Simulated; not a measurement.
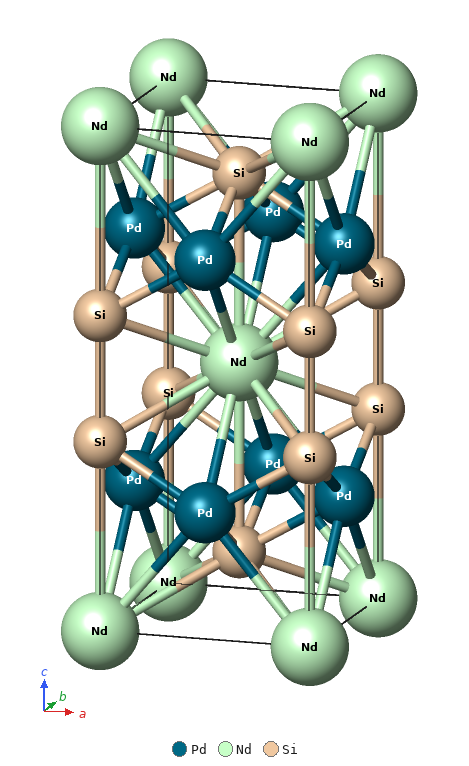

Ball-and-stick representation of a periodic structure, projected slightly off an axis. The parallelepiped is the conventional unit cell.

The box has a = 4.18 Å, b = 4.18 Å, c = 9.84 Å, α = 90.00°, β = 90.00°, γ = 90.00°.

Bonds shown: Nd–Pd up to 3.68 Å, Nd–Si up to 4.04 Å, Pd–Si up to 3.06 Å, Si–Si up to 2.58 Å (cut-off distances).

Determine the stoichiometry.

NdSi2Pd2. The cell holds 2 Nd, 4 Si, 4 Pd, counting shared atoms by their share.

Which of the Bravais lattices applies?

Body-centred tetragonal.

Is the bonded network molecular, chain-like, layered or three-dimensional?

The bonds build a three-dimensional framework.

The model is a structure as deposited in the Crystallography Open Database, scaled to 98.6 % of the listed volume; its atoms and cell weren't optimised. It was set up as input for a calculation with the program.

Cost: the run behind this (5 atoms in its input) was stopped at its time limit after 22 min of wall time on one thread of Arm Neoverse V2, with a peak memory of 1.3 GiB. The host was shared, and the program was a development build.
